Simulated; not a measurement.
System: MoS₂, space group P-3m1 (No. 164).

The given structure:
```yaml
crystal:
  lattice:
    - [0.00000, 0.00000, 6.12471]
    - [3.14118, 5.44069, 0.00000]
    - [-6.28237, 0.00000, 0.00000]
  atoms:
    - { symbol: Mo, position: [0.50000, 0.00000, 0.50000] }
    - { symbol: Mo, position: [0.50000, 0.00000, 0.00000] }
    - { symbol: Mo, position: [0.50000, 0.50000, 0.50000] }
    - { symbol: Mo, position: [0.50000, 0.50000, 0.00000] }
    - { symbol: S, position: [0.24106, 0.33333, 0.66667] }
    - { symbol: S, position: [0.24106, 0.33333, 0.16667] }
    - { symbol: S, position: [0.24106, 0.83333, 0.66667] }
    - { symbol: S, position: [0.24106, 0.83333, 0.16667] }
    - { symbol: S, position: [0.75894, 0.16667, 0.33333] }
    - { symbol: S, position: [0.75894, 0.16667, 0.83333] }
    - { symbol: S, position: [0.75894, 0.66667, 0.33333] }
    - { symbol: S, position: [0.75894, 0.66667, 0.83333] }
```

How it was computed, with an electronic-structure code: one atom of a crystal moved along a line, all else fixed, by plane-wave density functional theory with PAW datasets, free energies less that of the undisturbed cell, pressure positive in compression; scalar-relativistic. Level: PBEsol, no spin polarisation.

wave cutoff 420 eV; k mesh 8×12×12; occupations Gaussian; smearing width 0.15 eV; k shift (0, 0, 0) (mesh steps); start relaxed; moved atom 5; direction (0, 0, 1) (Cartesian unit vector).

Predict the energy change, force along the direction (sum over moved atoms) and pressure against displacement. The displacement takes the values −0.300, −0.150, 0.000, 0.225 Å.

The energy rises on both sides of the starting structure, which is therefore a minimum along this path. The energy change is 0.4586 eV/cell at displacement −0.300 Å and 0.3776 eV/cell at 0.225 Å; the lowest computed point is at displacement 0.000 Å (0.0000 eV/cell), and no other minimum shows. The force along the direction (sum over moved atoms) falls from 2.65 eV/Å at displacement −0.300 Å to −3.54 eV/Å at 0.225 Å, and changes sign near 0.00 Å. The pressure rises from −2.696 GPa at displacement −0.300 Å to 3.446 GPa at 0.225 Å, and changes sign near 0.00 Å.

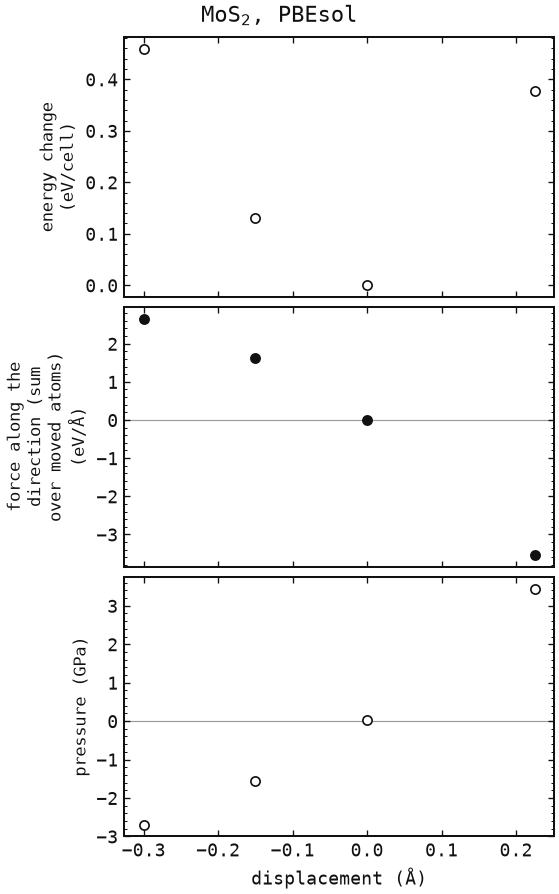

Timing: 4 of the runs behind this (PBEsol single point; inputs of 12 atoms) took 2.4 to 3.8 min of wall time each, on one thread of Arm Neoverse V1. Launch command: `dft run input.yaml --threads 1 --pin off --max-ram 2560MiB --backend cpu --events-out ev --progress --plain --runs-dir out`. The hosts were shared, so the times are rough. The program was a development build.
